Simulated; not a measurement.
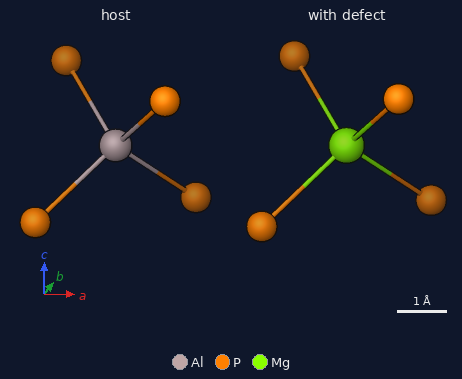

Left: perfect AlP. Right: the same region with one point defect, after relaxing the atoms in a supercell of 32 sites. A ball-and-stick model of the atoms within 3.8 Å of one point, seen slightly off an axis.

Method: DFT PBE, scalar-relativistic, plane waves, PAW. Settings: plane-wave cutoff 420 eV; k-point mesh 2 × 2 × 2; occupations gaussian; smearing width 0.01 eV; mesh shifted by (0.5, 0.5, 0.5); collinear spin. The cell is small and the k-mesh coarse, so the numbers are rough. The axes drawn are those of the host's conventional cell.

> What kind of defect was made?

An aluminium atom is replaced by magnesium.

The charge state of the cell is 0.

> How does the lattice respond?

In the host the Al atom has 4 P at 2.38 Å; the Mg atom ends with 4 P at 2.51 Å. Of the host's atoms, a phosphorus atom moves furthest from its site, by 0.13 Å.

Wall-clock times with 32 atoms in the input, where recorded: PBE single point, 3.9 s on 4 threads of Arm Neoverse V1; PBE relaxation, 68 s on 4 threads of Intel Xeon Platinum 8488C (Sapphire Rapids). This isn't a like-for-like benchmark. The machines were shared with other jobs. The program was a development build.
